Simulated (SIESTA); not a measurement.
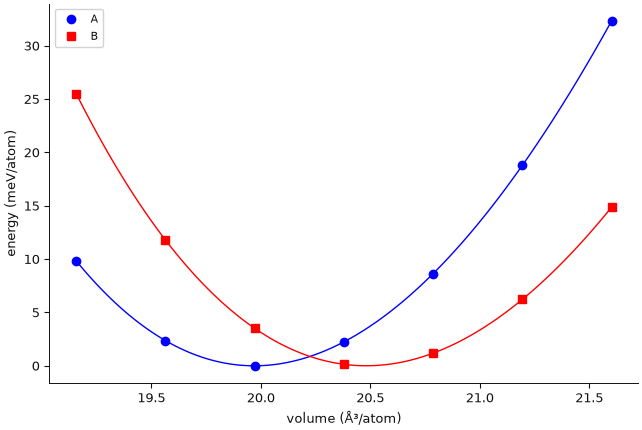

The figure compares two calculations of the energy against volume, each curve from its own zero. The first is for AlGaP₂, space group P-4m2 (No. 115).

The cell holds 4 atoms.

Calculation (SIESTA 5.4.2): DFT in numerical atomic orbitals with pseudopotentials, no spin polarisation; energies at scaled volumes of the given cell, shape and fractions fixed, counted from the fit's minimum, third-order Birch-Murnaghan fit. Level: PBEsol.

k mesh 7×7×5; occupations Fermi–Dirac; smearing width 0.05 eV; potentials PseudoDojo 0.4 standard, converted to PSML, two zetas on semicore shells; program settings basis DZP, mesh cutoff 800 Ry.

In the second, the level changes from PBEsol to LDA.

Q: Which of A and B is the second calculation, and what did the change do?

A: A. The equilibrium volume falls from 20.48 to 19.97 Å³/atom (−2.5 %) and the bulk modulus rises from 85.1 to 88.7 GPa (+4.2 %).

For both, limits of the calculation: mulliken charges of long orbitals; the atomic fractions, and in a volume scan the shape, are frozen while scaling, which makes layered, chain and framework solids too stiff.

V0 and the bulk modulus come from third-order Birch–Murnaghan fits.

Wall time of the runs with 4 atoms in the input: LDA single point (7 runs), 1.9 to 2.1 min each; PBEsol single point (7 runs), 2 to 2.2 min each; LDA equation of state, 14 min; PBEsol equation of state, 15 min. They ran on one thread of Intel Xeon 6975P-C (Granite Rapids). This isn't a like-for-like benchmark. The hosts were shared with other jobs.
